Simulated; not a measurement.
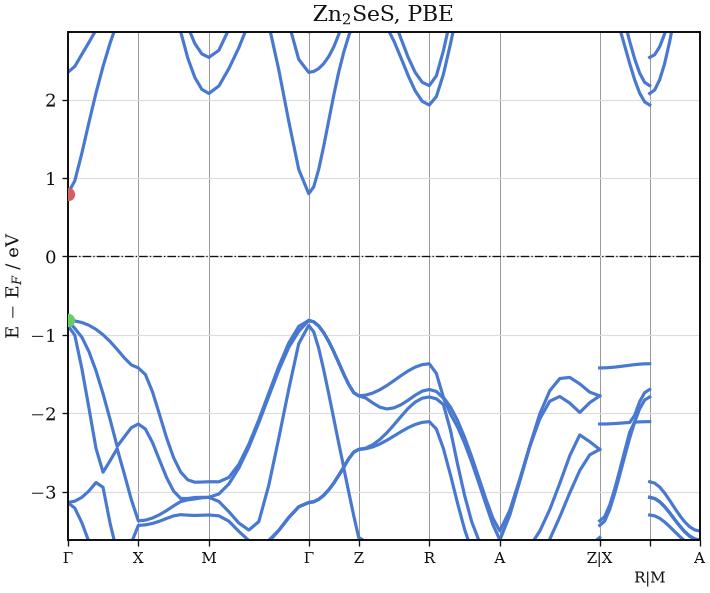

What does this figure show?

Band structure of Zn₂SeS, space group P-4m2, 4 atoms in the cell, relaxed with r2SCAN (a = 3.909 Å, c = 5.523 Å (tetragonal axes)). Level of theory: PBE, built-in PAW set, no spin polarisation, no spin-orbit coupling, 6×6×6 k mesh, 420 eV cutoff, Fermi-Dirac smearing of 0.02 eV. Energies are counted from the Fermi level.

The material is gapped. The gap along this path is 1.61 eV and direct: both edges lie at Γ. Two bands meet at the valence-band top at Γ: it is doubly degenerate (spin aside). The next level lies only 0.06 eV lower. The direct gaps are 1.61 eV at Γ, 3.30 eV at R and 4.95 eV at M.

Spin-orbit coupling is left out, which matters for Se. LDA, GGA and most meta-GGA functionals understate gaps. The cell comes from a database of computed structures, and whether it is the stable form of this composition wasn't checked.

Time and hardware: the PBE band structure behind this (4 atoms in its input) took 6 s on 2 threads of Intel Xeon Platinum 8488C (Sapphire Rapids), with a peak memory of 0.44 GiB. The host was shared, and the program was a development build.
